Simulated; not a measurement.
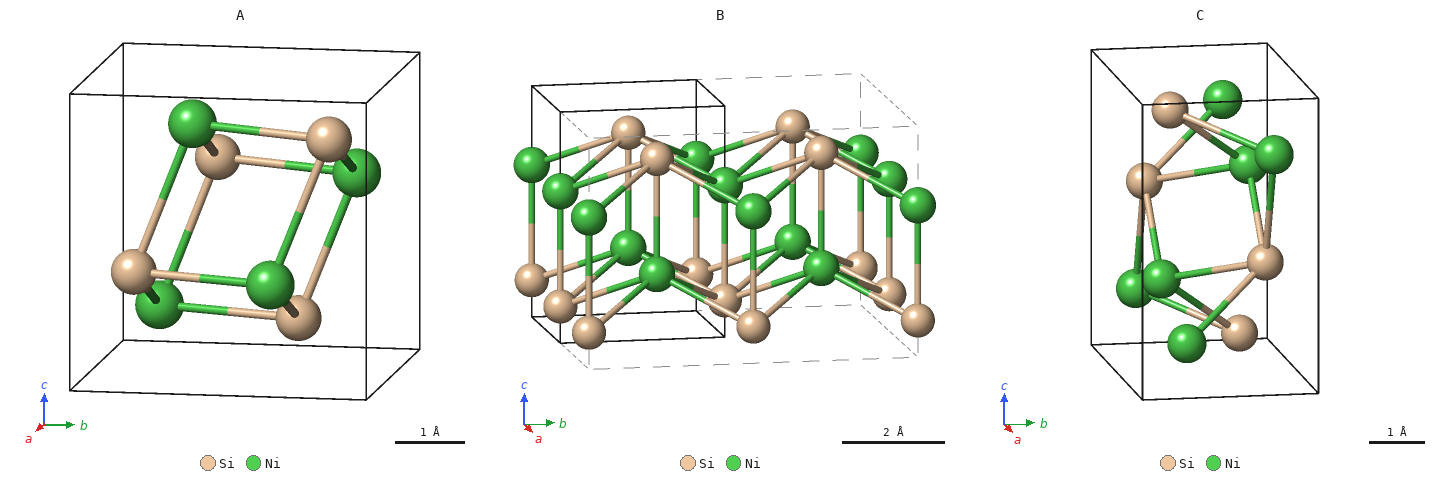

Three structures of SiNi, each relaxed (cell and atoms) at zero pressure; conventional cells in solid outline, small ones repeated, each panel with its own scale. Alike in all runs: unnamed code; functional LDA; potentials all-electron LAPW, scalar-relativistic; basis error allowed 0.002 eV/atom; occupations fermi-dirac, width 0.05 eV; collinear spin, ferromagnetic start; no spin-orbit coupling.

**Give the type and space group of each panel.**

A: 8 atoms a cell on a primitive cubic lattice, P2₁3; B: 4 atoms a cell on a primitive orthorhombic lattice, Pmmn; C: 8 atoms a cell on a primitive orthorhombic lattice, Pnma.

**Rank them by energy, lowest first.**

C, then B (+63 meV/atom) and A (+113 meV/atom), static energies at zero smearing.

**Could pressure favour another of these structures?**

B is denser (11.0 against 11.5 Å³/atom), so pressure favours it. Setting PΔV equal to ΔE at fixed volumes gives a first estimate of 19 GPa for the crossing; compression of both forms, other phases and heat would move it.

**Collect the results in a table.**

| panel | space group | E − E(lowest) (meV/atom) | volume (Å³/atom) |
| --- | --- | --- | --- |
| C | Pnma | 0 | 11.5 |
| B | Pmmn | 63 | 11.0 |
| A | P2₁3 | 113 | 10.9 |

The starts are database entries or structure types tried for this composition, and the most stable form need not be among them.

Caveat: the k mesh is thin for a metal, which can move the energy by tens of meV per atom.

Time and hardware: 3 timed runs behind this (LDA cell relaxation; inputs of 4 to 8 atoms) needed 84 s to 2.7 min of wall time each, on 4 threads of AMD EPYC 7R13 (Zen 3) or Intel Xeon Platinum 8375C (Ice Lake). Launch command of the longest: `dft run input.yaml --threads 4 --pin off --max-ram 14336MiB --backend cpu --events-out ev --progress --plain --runs-dir out`. The hosts were shared with other jobs. The program was a development build.
